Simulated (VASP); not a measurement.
Al$_{2}$Cu

Input file:

```
SYSTEM = Al2Cu
  PREC = Accurate
  ENCUT = 520
  EDIFF = 1E-6
  ISMEAR = 0
  SIGMA = 0.1
  LREAL = .False.
  LASPH = .True.
  NELM = 100
  ALGO = Fast
  ISIF = 2
  LWAVE = .False.
  LCHARG = .True.
  GGA = PE
  LELF = .True.
  LVHAR = .True.
  NBANDS = 16
```

Run with:

```sh
cat potpaw_PBE.64/Al/POTCAR potpaw_PBE.64/Cu/POTCAR > POTCAR
mpirun -np 1 vasp_std > vasp.out
```

Below, planes, directions and counts refer to the conventional cell (a = 4.06 Å, b = 4.06 Å, c = 5.70 Å, α = 90.00°, β = 90.00°, γ = 90.00°).

Space group I4/mmm; a structure from a database of computed crystals, not necessarily the ambient phase; computed pressure about 3 GPa in this cell.

The calculation used Kohn-Sham DFT of a periodic cell, PBE, VASP PAW PBE potentials, recommended in VASP.

Question: Predict the valence pseudo-density and electron localisation function between the atoms.

Answer: Al–Cu (2.48 Å): ρ at the midpoint is about 0.32 e/Å³; the ELF peaks at about 0.70 between the atoms.

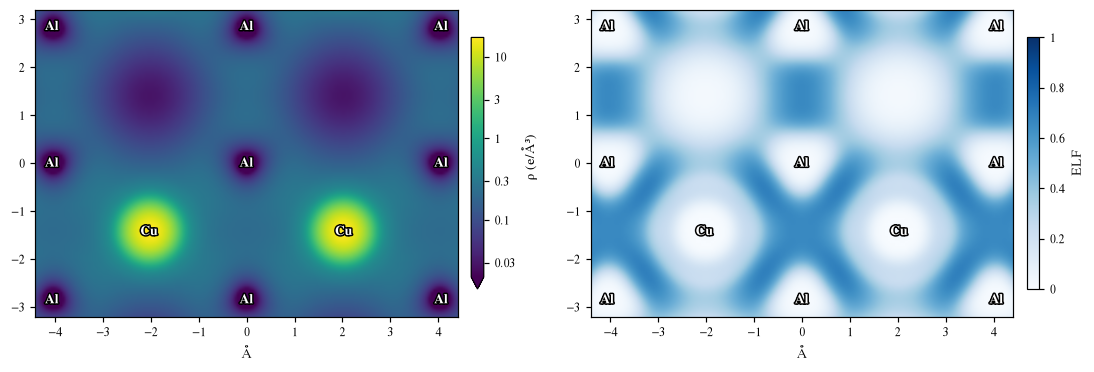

Computed valence pseudo-density and electron localisation function on the (010) plane of the conventional cell, in this order. 

In a PAW calculation such maps are meaningful between the atoms, not at the nuclei.

Time and hardware: the PBE single point behind this (3 atoms in its input) took 18 s (wall time) on one MPI rank of AMD EPYC 9R45 (Zen 5). The host was shared with other jobs.
